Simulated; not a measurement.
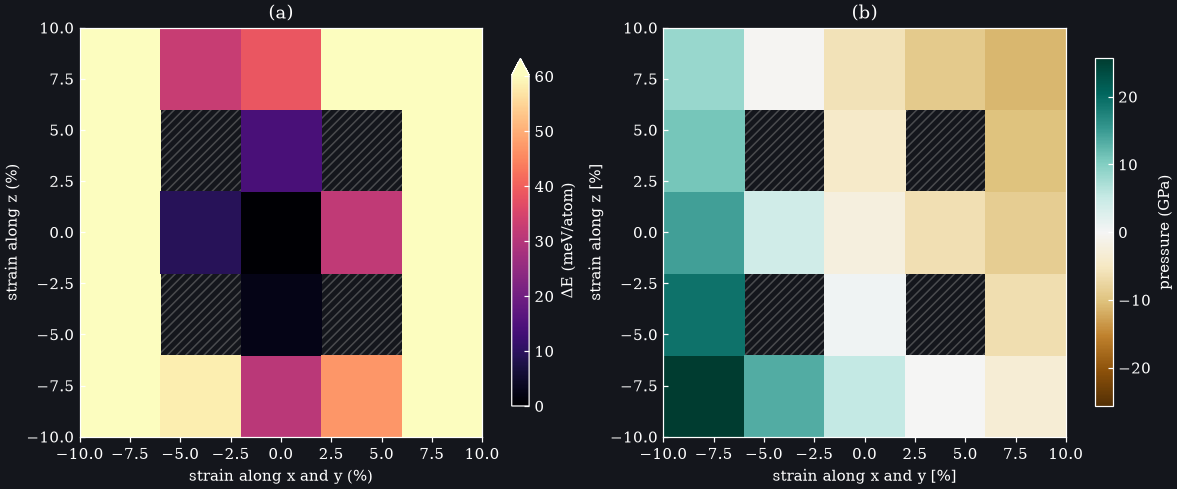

NaMgF₃ (Pm-3m, No. 221; 5 atoms in the cell). The cell is strained homogeneously, by one strain along x and y and another along z, with fractional coordinates fixed (x, y and z along the cube axes). Coordinates scanned: (1) strain along x and y; (2) strain along z. The grid has 5 × 5 points. At 4 points there is no value. Points are written as (first, second). Energies: meV/atom, counted from the lowest grid point. The reference cell is the one listed in the database, not relaxed at this level. All numbers below come from DFT PBEsol, scalar-relativistic, plane waves, PAW. Settings: cutoff 420 eV, k-mesh 6×6×6, gaussian smearing 0.05 eV, no spin polarisation.

Panel (a) is the energy; panel (b) is the computed pressure, in GPa.

In the figure: one coloured cell a grid point, one colour for all values above the top of the scale, hatched blanks where no value was computed.

**How does the pressure vary over the map, and what is it at the lowest grid point?**

It runs from −11.0 GPa at (8 %, 8 %) to 25.7 GPa at (−8 %, −8 %). At the lowest grid point, (0 %, 0 %), it is −2.3 GPa.

| strain along z ↓, strain along x and y → | −8 | −4 | 0 | 4 | 8 |
| --- | --- | --- | --- | --- | --- |
| 8 | 8.5 | −0.4 | −5.9 | −9.2 | −11.0 |
| 4 | 11.0 | – | −4.4 | – | −10.2 |
| 0 | 14.5 | 4.2 | −2.3 | −6.3 | −8.8 |
| −4 | 19.2 | – | 0.8 | – | −6.6 |
| −8 | 25.7 | 13.3 | 5.2 | 0.0 | −3.4 |
